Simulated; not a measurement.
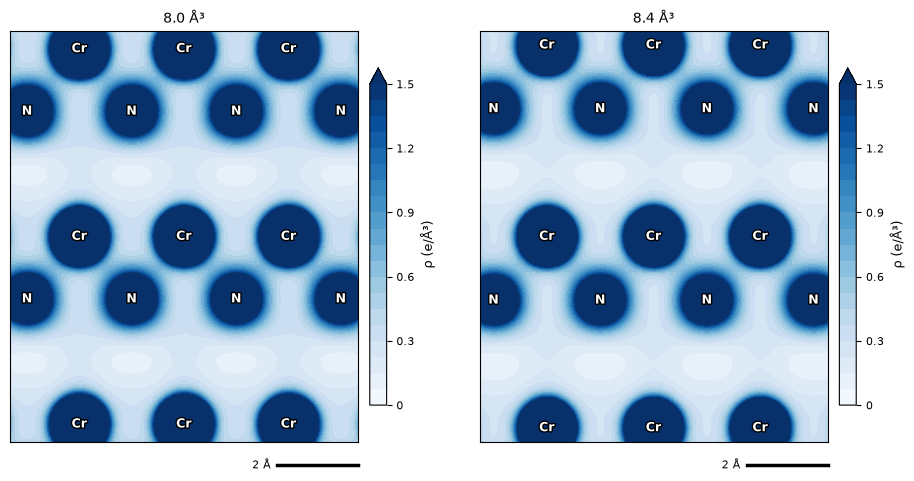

CrN. The valence electron density of cells scaled evenly to different volumes (given per atom above each panel), on the (110) plane of each (indices in the axes of the cell below), at one length scale and on one colour scale.

A structure from a database of computed crystals, not necessarily the ambient phase; the program warned that a starting moment wasn't kept; spin-polarised, but the moments vanished.

Level of theory: Kohn-Sham DFT of a periodic cell, PBEsol, built-in PAW.

The density is the valence pseudo-density of a PAW calculation; it isn't the true density close to the nuclei.

The largest cell:

```
Cr N
1.0
     2.72419    0.00000    0.00000
    -1.36209    2.35922    0.00000
     0.00000    0.00000    2.62952
Cr N
1 1
Cartesian
  1.3621 0.7864 1.3148
  0.0000 1.5728 0.0000
```

| volume (Å³/atom) | Cr–N contact in the plane (Å) | ρ at its midpoint (e/Å³) | pressure (GPa) | 
| --- | --- | --- | --- |
| 7.97 | 2.011 | 0.682 | −7.9 | 
| 8.29 | 2.037 | ? | ? | 
| 8.45 | 2.050 | 0.626 | −26.2 | 

### Estimate the missing row, and compare with the calculation.

Over the known rows ln ρ falls by 2.20 per Å of Cr–N distance (the line through the two), which gives 0.644 e/Å³ at 2.037 Å; the calculation gives 0.643 e/Å³. For the pressure, a straight line in volume between the neighbouring rows gives −20.1 GPa; the calculation gives −20.7, lower because pressure rises ever faster on compression.

Timing: 3 timed runs behind this (PBEsol single point; inputs of 2 atoms) took 9 to 9.7 s of wall time each, on one thread of Intel Xeon at 2.3 GHz. Launch command: `dft run input.yaml --threads 1 --pin off --max-ram 3584MiB --backend cpu --events-out ev --progress --plain --runs-dir out`. The hosts were shared, so the times are rough. The program was a development build.
